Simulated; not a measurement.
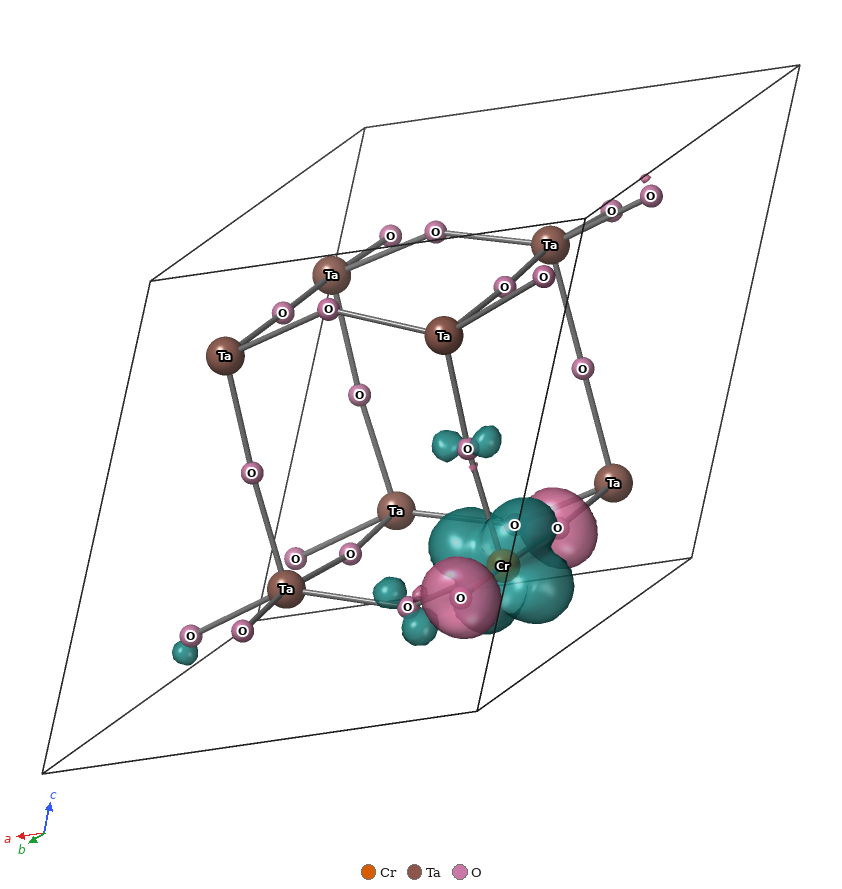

*Ta7CrO20 (cell with a defect). Isosurfaces of the spin density (up minus down) at +0.04 (teal) and −0.04 e/Å³ (pink), seen at an oblique angle. Sticks mark near contacts.*

Spin-polarised.

All numbers below come from an electronic-structure code, DFT PBEsol, scalar-relativistic, plane waves, PAW.

The density is the valence pseudo-density of a PAW calculation; it isn't the true density close to the nuclei.

```
CELL_PARAMETERS angstrom
-7.67876 0.00000 0.05478
0.00000 7.71965 0.00000
1.86453 -3.85982 -6.51732
ATOMIC_POSITIONS crystal
Cr 0.18673 0.59671 0.19342
Ta 0.18013 0.10332 0.20665
Ta 0.68536 0.60610 0.21221
Ta 0.67910 0.10772 0.21544
Ta 0.32631 0.40035 0.80070
Ta 0.32439 0.88380 0.76759
Ta 0.82917 0.40186 0.80373
Ta 0.82708 0.89701 0.79401
O 0.17235 0.82603 0.19765
O 0.17235 0.37162 0.19765
O 0.66198 0.85159 0.20082
O 0.66198 0.34923 0.20082
O 0.30792 0.14534 0.78849
O 0.30792 0.64315 0.78849
O 0.81717 0.15149 0.80394
O 0.81717 0.65245 0.80394
O 0.40580 0.07043 0.14085
O 0.40471 0.56307 0.12613
O 0.91054 0.06760 0.13521
O 0.90462 0.56637 0.13275
O 0.09481 0.93721 0.87443
O 0.09456 0.44170 0.88341
O 0.58982 0.93518 0.87036
O 0.59020 0.43587 0.87175
O 0.26816 0.74350 0.48700
O 0.25068 0.24634 0.49267
O 0.76462 0.75176 0.50353
O 0.76436 0.25319 0.50639
```

**Describe the spin distribution.**

The largest spin moments sit on Cr: +0.9 μB in one cell of 28 atoms, with smaller moments on other sites: O (up to −0.09 μB): a single local moment. The cell of the calculation (28 atoms) carries 1.0 μB of net spin moment.

Timing: the PBEsol relaxation behind this (28 atoms in its input) needed 3.2 min of wall time on 4 threads of Intel Xeon 6975P-C (Granite Rapids), with a peak memory of 1.8 GiB. Launch command: `dft run input.yaml --threads 4 --pin off --max-ram 10240MiB --backend cpu --events-out ev --progress --plain --runs-dir out`. The host was shared with other jobs. The program was a development build.
